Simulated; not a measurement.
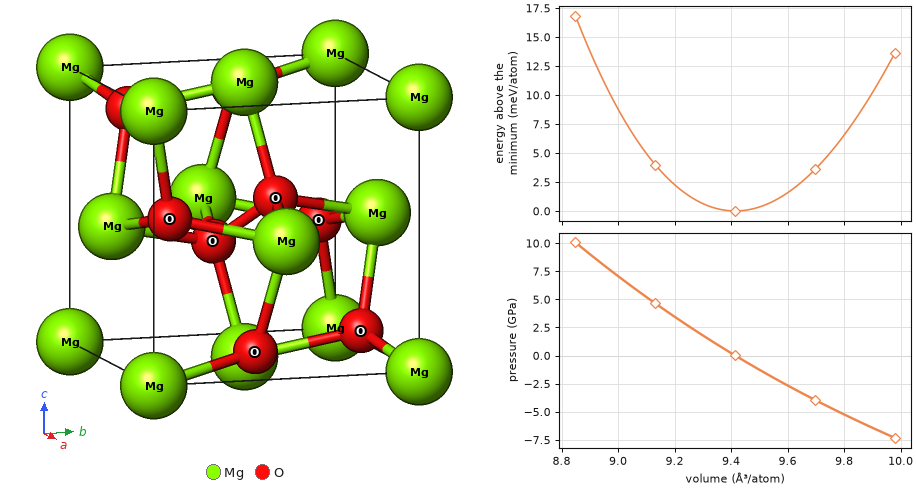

Plotted: energy above the minimum and pressure against volume for MgO₂, space group Pa-3 (No. 205). The conventional cell is drawn beside the plot.

Cell as given: a = 4.834 Å, b = 4.834 Å, c = 4.834 Å, α = 90.00°, β = 90.00°, γ = 90.00°; 12 atoms.

Computed with an electronic-structure code: third-order Birch-Murnaghan fit to density functional energies at scaled volumes of the given relaxed cell, shape and atoms relaxed at each volume (as far as symmetry leaves them free); energies count from the fitted minimum; plane waves with PAW datasets, Γ-centred k mesh. Level: r2SCAN, no spin polarisation.

wave cutoff 500 eV; k mesh 6×6×6; occupations Gaussian; smearing width 0.02 eV.

Q: What equilibrium volume and bulk modulus follow from the curve?

A: A third-order Birch–Murnaghan fit gives V0 = 9.41 Å³/atom, B0 = 142 GPa and B′ = 4.2.

Q: Read off the course of the pressure.

A: It falls from 10.07 GPa at volume 8.849 Å³/atom to −7.32 GPa at 9.979 Å³/atom, and changes sign near 9.41 Å³/atom.

Wall time of the runs with 12 atoms in the input, where recorded: r2SCAN relaxation (4 runs), 36 to 39 s each; r2SCAN cell relaxation, 39 s. They ran on 4 threads of Intel Xeon at 2.5 GHz (Skylake/Cascade Lake). The times give a sense of scale, and aren't a controlled comparison. The hosts were shared with other jobs. The program was a development build.
